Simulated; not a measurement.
System: BN.

Input file:

```
crystal:
  lattice:
    - [2.5539396017, 0.0, 0.0]
    - [-1.2769698009, 2.2117765748, 0.0]
    - [0.0, 0.0, 4.226855]
  atoms:
    - { symbol: B, position: [0.66666667, 0.33333333, 0.999724] }
    - { symbol: B, position: [0.33333333, 0.66666667, 0.499724] }
    - { symbol: "N", position: [0.66666667, 0.33333333, 0.625276] }
    - { symbol: "N", position: [0.33333333, 0.66666667, 0.125276] }
basis:
  ecutwfc: 420
kpoints:
  mp_grid: { grid: [12, 12, 6] }
hamiltonian:
  xc: pbe
scf:
  occupations: { method: gaussian, width: 0.02 }
output:
  forces: true
  stress: true
  eigenvalues: true
  write_density: true
  write_potential: true
  elf: true
  volumetric_format: npy
relax:
  adjacent_minimum: "off"
  f_tol: 0.005
  max_steps: 80
  cell: { stress_tol: 0.05 }
```

Command:

```sh
dft run input.yaml --threads 4 --pin off --max-ram 11264MiB --backend cpu --events-out ev --progress --plain --runs-dir out
```

Below, planes, directions and counts refer to the conventional cell (a = 2.55 Å, b = 2.55 Å, c = 4.22 Å, α = 90.00°, β = 90.00°, γ = 120.00°).

The fields are those of the relaxed geometry.

Space group P6₃mc; a cell that goes back to a database of computed crystals (as listed there, or changed since), not necessarily the ambient phase.

Computed with DFT PBE, scalar-relativistic, plane waves, PAW.

Question: What will maps of the valence pseudo-density and electron localisation function show?

Answer: B–N (1.58 Å): the density is about 1.4 e/Å³ at the midpoint; the ELF peaks at about 0.95 between the atoms, as expected for a polar covalent bond.

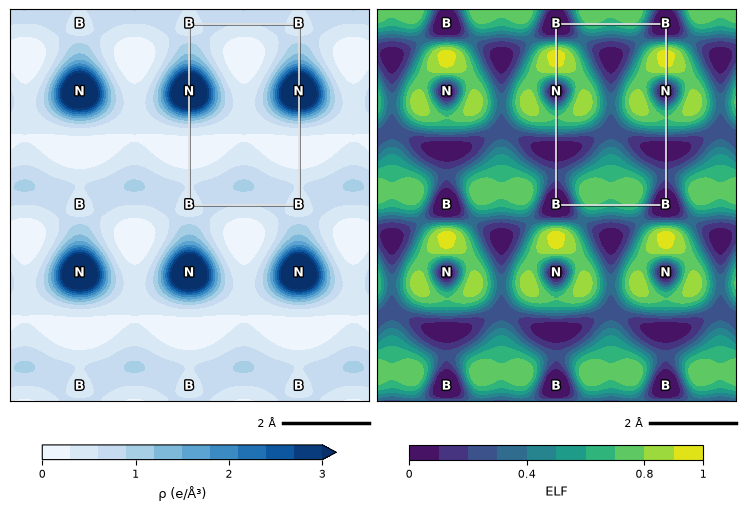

Computed valence pseudo-density and electron localisation function on the (010) plane of the conventional cell, in this order. Atoms just off the plane (B, 0.7 Å away and N, 0.7 Å away) can leave unmarked features too.

In a PAW calculation such maps are meaningful between the atoms, not at the nuclei.
